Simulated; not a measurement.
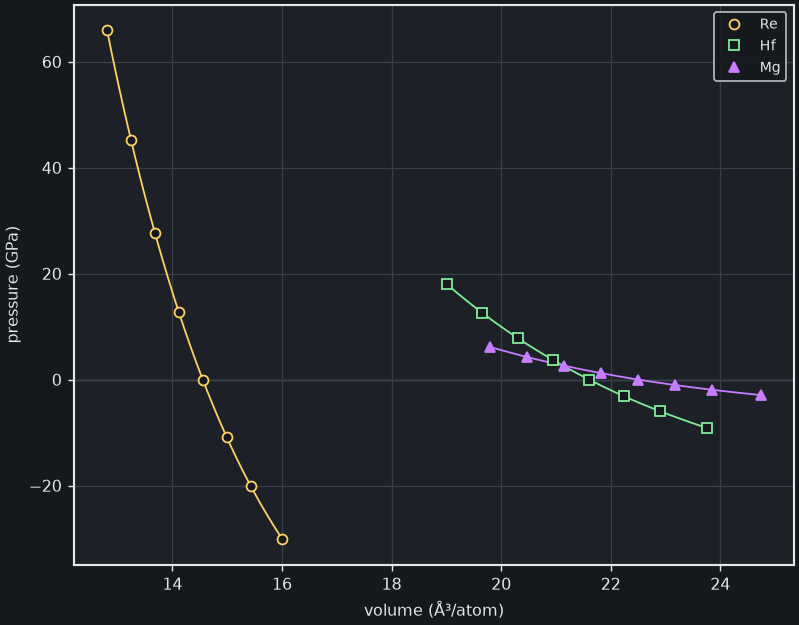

Computed with an electronic-structure code: third-order Birch-Murnaghan fit to density functional energies at scaled volumes of the given relaxed cell, shape and atoms relaxed at each volume (as far as symmetry leaves them free); energies count from the fitted minimum; plane waves with PAW datasets, Γ-centred k mesh. Level: PBEsol, no spin polarisation.

wave cutoff 420 eV; occupations Gaussian; smearing width 0.1 eV.

**Figure.** Pressure against volume, with one curve for each element, for Hf, Mg and Re (all in space group P6_3/mmc (No. 194)).

Settings that differ: Re: k mesh 18×18×10; Hf: k mesh 18×18×8; Mg: k mesh 18×18×8.

The fitted equilibrium volumes, smallest first, are Re 14.55, Hf 21.60, Mg 22.49 Å³/atom. The fitted bulk moduli, smallest first, are Mg 37, Hf 114, Re 390 GPa. For Re, the pressure falls from 65.96 GPa at volume 12.807 Å³/atom to −30.16 GPa at 16.009 Å³/atom, and changes sign near 14.55 Å³/atom. For Hf, the pressure falls from 17.99 GPa at volume 19.009 Å³/atom to −9.17 GPa at 23.762 Å³/atom, and changes sign near 21.60 Å³/atom. For Mg, the pressure falls from 6.17 GPa at volume 19.794 Å³/atom to −2.93 GPa at 24.742 Å³/atom, and changes sign near 22.50 Å³/atom.

Limits of the calculation: far from the equilibrium volume (Re).

Wall-clock times with 2 atoms in the input, where recorded: PBEsol fixed-volume relaxation (21 runs), 8.9 to 67 s each; PBEsol cell relaxation (3 runs), 22 to 33 s each. They ran on one thread of various AMD EPYC, Arm Neoverse and Intel Xeon processors. The times give a sense of scale, and aren't a controlled comparison. The hosts were shared, so the times are rough. The program was a development build.
